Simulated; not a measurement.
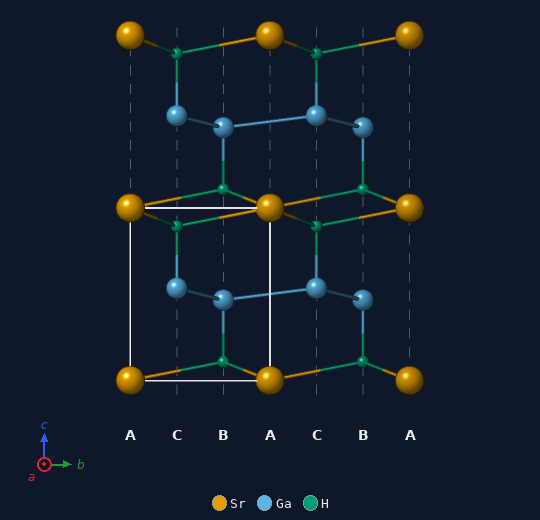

The picture looks along a close-packed row of the hexagonal mesh; c points upwards. The dashed lines mark the three columns A (0, 0), B (1/3, 2/3) and C (2/3, 1/3). The sequence starts with the first layer at or above the cell's origin.

System SrGa2H2 (space group P-3m1, No. 164); source of the atomic positions: a calculation's input that goes back to an entry of the Crystallography Open Database (an earlier step may have relaxed or displaced it).

Question: Give the sequence of layers in one repeat, with element and column.

Answer: Sr(A) – H(B) – Ga(B) – Ga(C) – H(C) (five layers in 4.70 Å).

Time and hardware: the PBE single point behind this (5 atoms in its input) took 15 s (wall time) on one thread (processor not recorded). The program was a development build.
